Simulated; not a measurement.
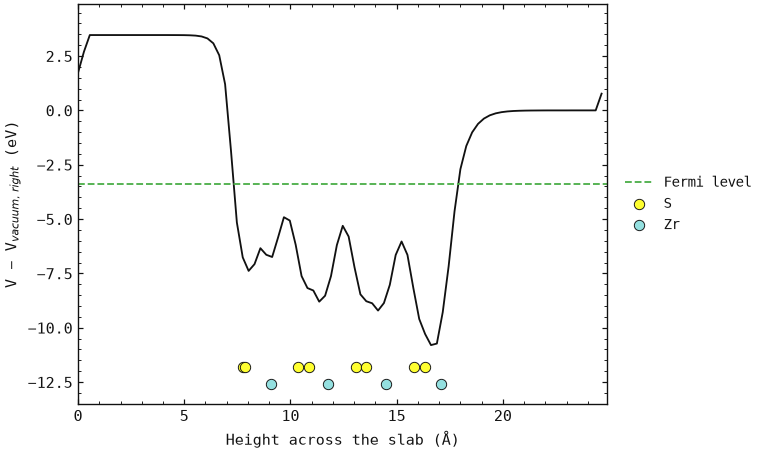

Plane-averaged electrostatic potential energy of an electron across the slab; circles at the bottom mark the heights of the atoms (positions after relaxation).

Calculation on a (101) slab cut from ZrS2 (P-3m1), ended by Zr above and S below, 12 atoms in the cell.

Method: DFT PBEsol, scalar-relativistic, plane waves, PAW, no spin polarisation, 8×4×1 k mesh, 420 eV cutoff.

### What is the work function?

The work function is 3.40 eV at the right face and 6.87 eV at the left.

### How thick are slab and vacuum?

The outermost atoms are 9.3 Å apart, which leaves 15.6 Å of vacuum in a cell 24.9 Å high.

### Do the two faces differ, and what does that say about the slab's dipole?

The vacuum level is 3.47 eV higher at the left than at the right, so the slab carries a dipole along its normal; the ramp in the vacuum, at or near the edge of the plot, is the dipole correction that keeps each side flat.

Timing: the PBEsol relaxation behind this (12 atoms in its input) took 13 min (wall time) on one thread (processor not recorded). Launch command: `dft run input.yaml --threads 1 --pin off --max-ram 3072MiB --backend cpu --events-out ev --progress --plain --runs-dir out`. The program was a development build.
